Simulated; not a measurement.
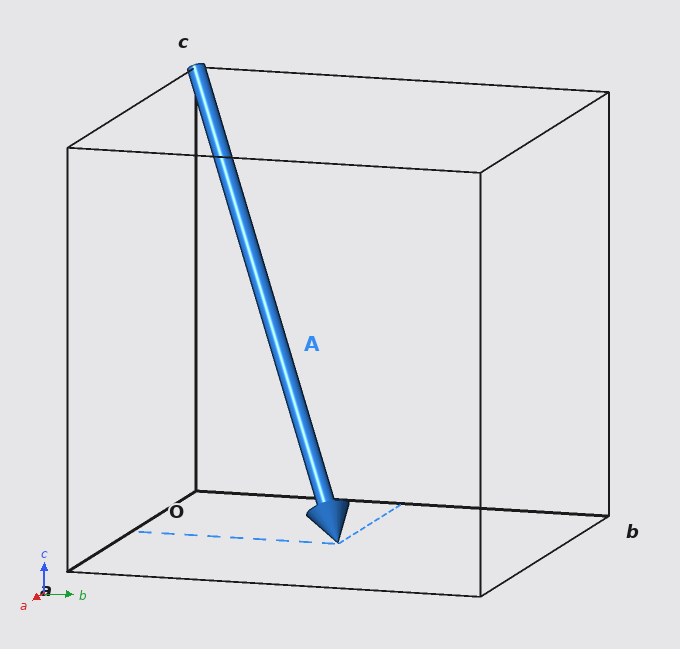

For MgS, a calculation's input that goes back to an entry of the Crystallography Open Database (an earlier step may have relaxed or displaced it): the arrow starts at a corner of the unit cell and ends on its surface; where a tip isn't a corner, dashed lines run from it parallel to the axes. All values are computed from the atomic coordinates in the standard setting (tolerance 0.002 Å).

a = 5.203 Å, b = 5.203 Å, c = 5.203 Å, α = 90.00°, β = 90.00°, γ = 90.00°.

Index the direction.

Answer. Arrow A runs from (0, 0, 1) to (1/2, 1/2, 0), so [1 1 −2].

How long is the vector ua + vb + wc?

Answer. 12.745 Å.

Cost: the PBE single point behind this took 1.3 s on 4 threads of Intel Xeon 6975P-C (Granite Rapids). Shared host; development build.
